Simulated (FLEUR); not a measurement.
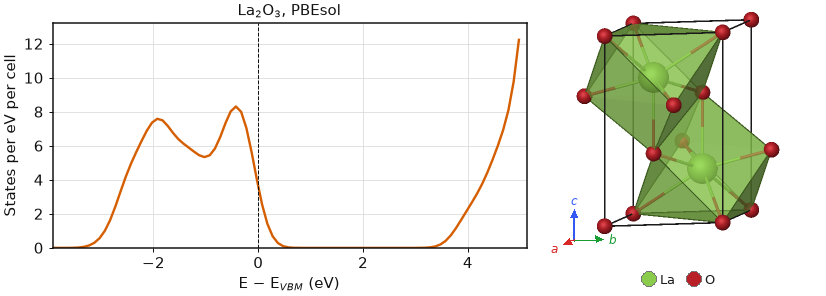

Density of states, beside the structure. Energies are counted from the top of the valence band. The DOS curve is built from the levels of the k mesh with Gaussians 0.55 eV wide, which also blur the band edges; ripples of that width can come from the mesh.

System: La2O3, space group P-3m1 (No. 164), 5 atoms in the cell.

```cif
data_structure
_symmetry_space_group_name_H-M 'P 1'
_symmetry_Int_Tables_number 1
_cell_length_a 3.9308
_cell_length_b 3.9308
_cell_length_c 6.1120
_cell_angle_alpha 90.000
_cell_angle_beta 90.000
_cell_angle_gamma 120.000
_cell_volume 81.78
loop_
_atom_site_label
_atom_site_type_symbol
_atom_site_fract_x
_atom_site_fract_y
_atom_site_fract_z
_atom_site_occupancy
La1 La 0.33333 0.66667 0.24624 1
La2 La 0.66667 0.33333 0.75376 1
O1 O 0.00000 0.00000 0.00000 1
O2 O 0.33333 0.66667 0.64589 1
O3 O 0.66667 0.33333 0.35411 1
```

Computed with FLEUR: PBEsol, all-electron, no spin polarisation, no spin-orbit coupling, 8×8×5 k mesh, Fermi-Dirac smearing of 0.05 eV.

Metal or insulator, going by the density of states?

Answer. There is a gap; over the k points computed it is 3.77 eV (indirect; the smallest direct gap on the k mesh is 3.96 eV).

Spin-orbit coupling is left out, which matters for La. Semilocal functionals put the empty 4f levels of La too low. LDA, GGA and most meta-GGA functionals understate gaps. The cell is a database's computed one.

Time and hardware: the PBEsol band structure behind this (5 atoms in its input) took 88 s of wall time on 4 MPI ranks of Arm Neoverse V2. Launch command: `inpgen -f crystal.txt -profile fastHighL; mpirun -n 4 fleur_MPI -pe_per_kpt 1; mpirun -n 4 fleur_MPI -pe_per_kpt 1 (bands)`. The host was shared with other jobs, which can slow a run.
